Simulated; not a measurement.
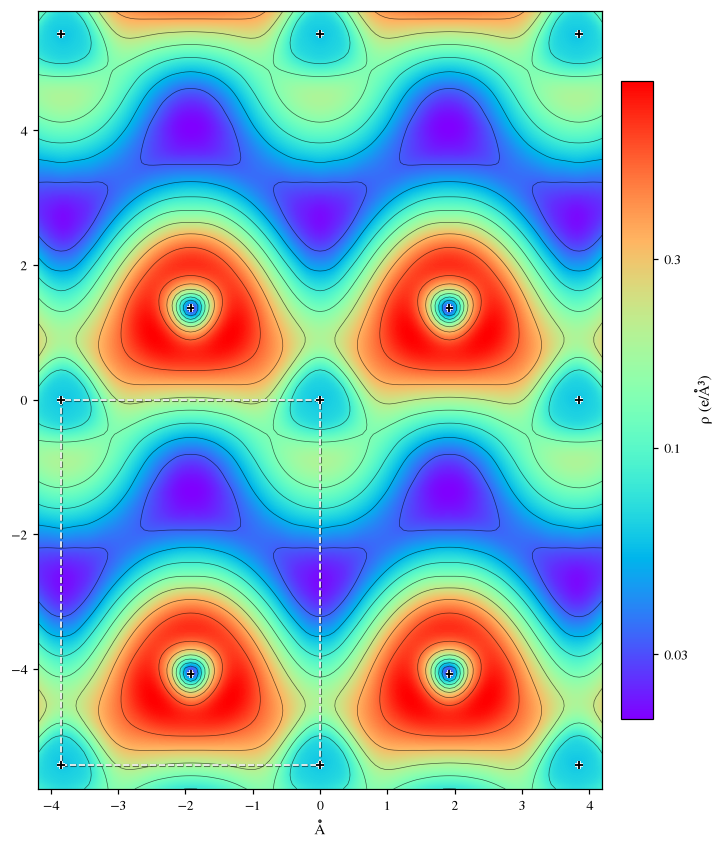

The valence pseudo-density on a plane through atoms (crosses mark nuclei in the plane).

Theory: DFT PBEsol, scalar-relativistic, plane waves, PAW.

Candidates:
A. SnO, a = 3.81 Å, b = 3.81 Å, c = 4.75 Å, α = 90.00°, β = 90.00°, γ = 90.00°. Space group P4/nmm; a structure from a database of computed crystals, not necessarily the ambient phase.
B. AlGaP₂, a = 3.85 Å, b = 3.85 Å, c = 5.43 Å, α = 90.00°, β = 90.00°, γ = 90.00°. Space group P-4m2; a structure from a database of computed crystals, not necessarily the ambient phase.
C. GaSb, a = 4.31 Å, b = 4.31 Å, c = 7.10 Å, α = 90.00°, β = 90.00°, γ = 120.00°. Space group P6₃mc; a structure from a database of computed crystals, not necessarily the ambient phase.

> Which system is this?

Candidate B: AlGaP₂ on the (100) plane of the conventional cell, which holds Al and P. Al–P (2.35 Å): ρ is about 0.53 e/Å³ halfway.

Timing: 3 timed runs behind this (inputs of 4 atoms) took 35 to 38 s of wall time each, on 1 to 4 threads of Arm Neoverse V1 or Arm Neoverse V2. The hosts were shared, so the times are rough. The program was a development build.
